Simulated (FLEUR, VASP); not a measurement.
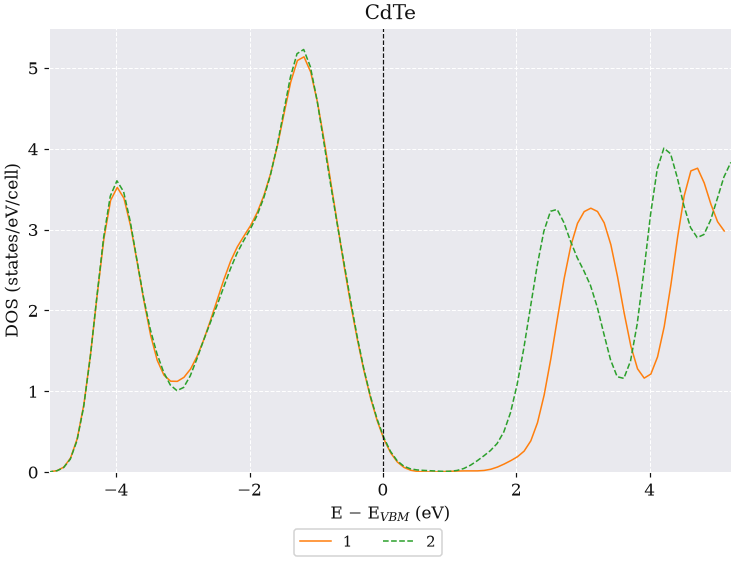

Total densities of states of wurtzite CdTe, space group P6_3mc, 4 atoms in the cell (a = 4.633 Å, c = 7.602 Å (hexagonal axes)), by two methods on the same cell. The DOS curves are built from the levels of the k mesh with Gaussians 0.55 eV wide, which also blur the band edges; ripples of that width can come from the mesh. Each is counted from its own valence-band top.

Q: Which curve is which? The methods: PBEsol (FLEUR), r2SCAN (VASP).

A: 1 is r2SCAN (VASP); 2 is PBEsol (FLEUR). r2SCAN (VASP) gives a gap of 1.20 eV and PBEsol (FLEUR) gives a gap of 0.58 eV.

Settings. r2SCAN (VASP): VASP PAW PBE potentials, release 64 (Te, Cd), no spin polarisation, no spin-orbit coupling, 8×8×4 k mesh, 520 eV cutoff, Gaussian smearing of 0.02 eV (VASP 6.6.1). PBEsol (FLEUR): all-electron, no spin polarisation, no spin-orbit coupling, 7×7×4 k mesh, Fermi-Dirac smearing of 0.05 eV (FLEUR).

Gaps are the smallest over all k points computed. The two runs differ in program as well. Spin-orbit coupling is left out, which matters for Te. LDA, GGA and most meta-GGA functionals understate gaps. The usual form of CdTe is zincblende. r2SCAN (VASP): the PAW data sets were made with another functional.

Wall times: PBEsol band structure in FLEUR, 2.7 min on 4 MPI ranks of Intel Xeon Platinum 8488C (Sapphire Rapids). The hosts were shared with other jobs, which can slow a run.
